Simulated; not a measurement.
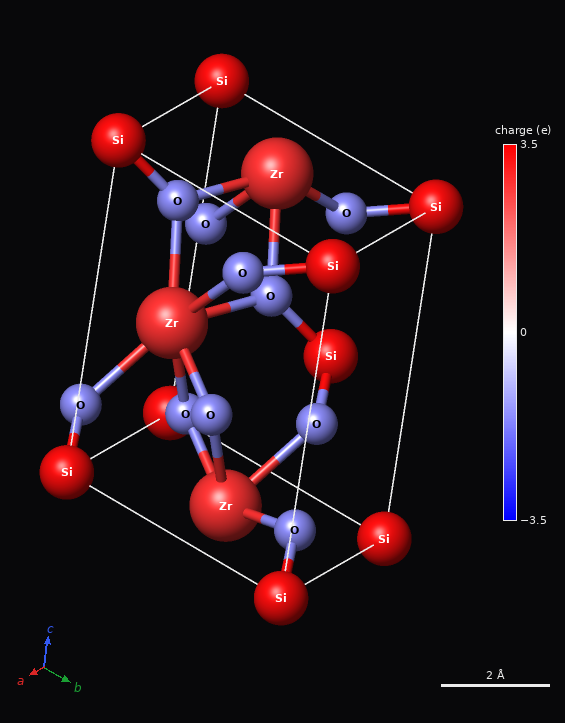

The crystal in a ball-and-stick representation, seen slightly off an axis. Lines trace the edges of the cell (the run's own, in a reduced setting). The atoms of this ZrSiO₄ cell are coloured by their Bader charge.

Theory: DFT, PAW plane waves, r2SCAN. Numerical settings: plane waves up to 500 eV, k-points about 0.31 Å⁻¹ apart, Fermi-Dirac smearing of 0.1 eV, no spin polarisation.

What do the colours say about charge transfer?

Answer. Most positive: Si; most negative: O. Charges: about Zr +2.8 e; Si +3.3 e; O -1.5 e.

Note that this is a structure as deposited in the Crystallography Open Database, scaled to 103.3 % of the listed volume, and that it hasn't been relaxed. It was the input of a calculation with the program.

At this level of theory the cell isn't at rest (stretched, at -5 GPa and forces up to 1.4 eV/Å), so its distances can differ from those at equilibrium, the more so the softer the solid.

Time and hardware: the run behind this (12 atoms in its input) took 2.6 min of wall time on one thread (processor not recorded). Command: `dft run input.yaml --threads 1 --pin off --max-ram 2560MiB --backend cpu --events-out ev --progress --plain --runs-dir out`. The program was a development build.
